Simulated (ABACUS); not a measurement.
# A series of single points on CeAs

System: CeAs (Fm-3m, 2 atoms in the cell).
Method: Kohn-Sham DFT of a periodic cell, PBE, PseudoDojo NC SR 0.4.1 PBE standard, lanthanides 3+ (f in core), spin-polarised (ABACUS 3.10.1).

The 7 runs differ only in the geometry, by an even scaling of the cell at fixed fractional positions. The structure derives from an entry of the Crystallography Open Database.

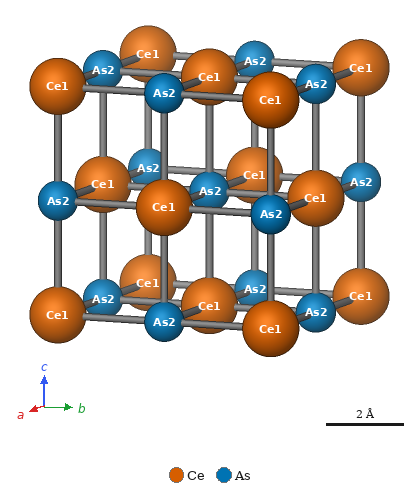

Figure 1. The structure of run 4 (ball-and-stick view of the cell 4 times as large as that of the calculation, set on its symmetry axes, seen slightly off an axis; atoms are numbered from 1 in the order of the input).

**The input of run 4**
```
INPUT_PARAMETERS
suffix              CeAs
calculation         scf
basis_type          pw
pseudo_dir          ./
symmetry            1
dft_functional      pbe
ecutwfc             84
pseudo_rcut         10
nspin               2
nbands              17
ks_solver           dav
smearing_method     fd
smearing_sigma      0.00367493
scf_thr             1e-08
scf_nmax            100
mixing_type         broyden
mixing_beta         0.4
cal_force           1
cal_stress          1
kpar                4
```

**File STRU of run 4**
```
ATOMIC_SPECIES
Ce 140.1160 Ce.upf
As 74.9216 As.upf

LATTICE_CONSTANT
1.8897261246

LATTICE_VECTORS
0.0000000000 3.0300000000 3.0300000000
3.0300000000 0.0000000000 3.0300000000
3.0300000000 3.0300000000 0.0000000000

ATOMIC_POSITIONS
Direct

Ce
0.0
1
0.0000000000 0.0000000000 0.0000000000 1 1 1 mag 0

As
0.0
1
0.5000000000 0.5000000000 0.5000000000 1 1 1 mag 0
```

**File KPT of run 4**
```
K_POINTS
0
Gamma
8 8 8 0 0 0
```

Command:
```bash
OMP_NUM_THREADS=1 mpirun -np 4 abacus > log
```

Run 6 differs from it as follows:
```diff
-0.0000000000 3.0300000000 3.0300000000
-3.0300000000 0.0000000000 3.0300000000
-3.0300000000 3.0300000000 0.0000000000
+0.0000000000 3.0698729936 3.0698729936
+3.0698729936 0.0000000000 3.0698729936
+3.0698729936 3.0698729936 0.0000000000
```

**Results, with one run withheld**

| run | volume per atom (Å³) | free energy per atom, from the lowest run given (meV) | pressure (GPa) |
| --- | --- | --- | --- |
| 1 | 26.149 | 69.23 | 8.63 |
| 2 | 26.705 | 42.85 | 6.60 |
| 3 | 27.262 | 23.17 | 4.76 |
| 4 | 27.818 | 9.58 | 3.09 |
| 5 | 28.374 | 1.53 | 1.57 |
| 6 | 28.931 | ? | ? |
| 7 | 29.487 | 0.00 | −1.05 |

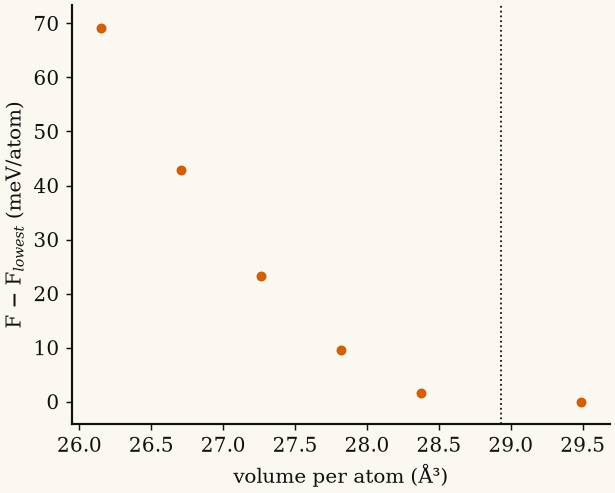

Figure 2. Free energy per atom of the runs given; the dotted line marks run 6.

What should run 6 give?

A cubic polynomial in V^(−2/3) (the Birch–Murnaghan form), fitted to the 6 runs given, misses them by at most 0.01 meV per atom. With x = V^(−2/3) − 0.10950 Å⁻², it reads F = 14.265 + 8805.5 x + 1.2238e+06 x² − 93016 x³ (meV per atom). At run 6 it gives −1.52 meV per atom, and the run itself gives −1.51. The slope of the fit gives a pressure −dF/dV of 0.20 GPa there, and the run prints 0.20 GPa. The fit has its minimum at 29.016 Å³ per atom, where V d²F/dV² gives 67.4 GPa: the bulk modulus at this level, since symmetry fixes the shape and the positions.

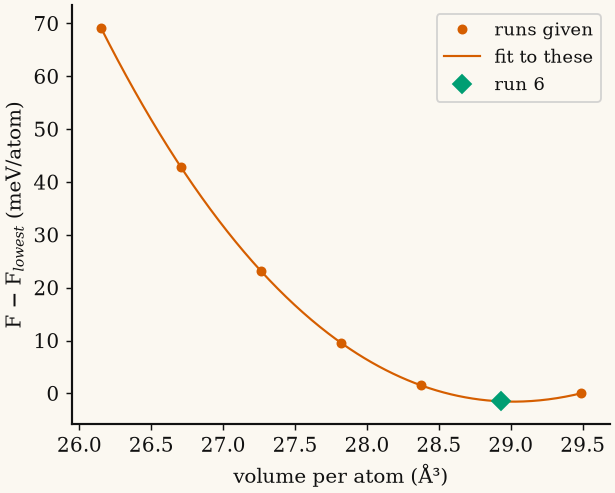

Figure 3. The fit and the withheld run.

**Some lines of the output (run 6)**
```
[...]
 E_Fermi        0.7457678603         10.1466922848
 E_Fermi        0.7465113368         10.1568078020
 E_Fermi        0.7494571685         10.1968878992
 E_Fermi        0.7498408427         10.2021080536
 E_Fermi        0.7501502524         10.2063177881
 E_Fermi        0.7503970352         10.2096754416
 E_Fermi        0.7503107307         10.2085012078
 E_Fermi        0.7502979267         10.2083270001
 E_KS(sigma->0) -283.8236599015      -3861.6190018749
 E_Fermi        0.7503162594         10.2085764301
 final etot is -3861.6200094 eV
 EFERMI = 10.20857643 eV
 TOTAL-PRESSURE: 1.991211 KBAR
 !FINAL_ETOT_IS -3861.6200094099899616 eV
```

Notes: Points of doubt noted for this run: f electrons in core.

Timing: 7 timed runs behind this (PBE equation of state; inputs of 2 atoms) took 20 to 37 s of wall time each (median 26 s), on 4 MPI ranks of Intel Xeon 6975P-C (Granite Rapids). The hosts were shared, so the times are rough.
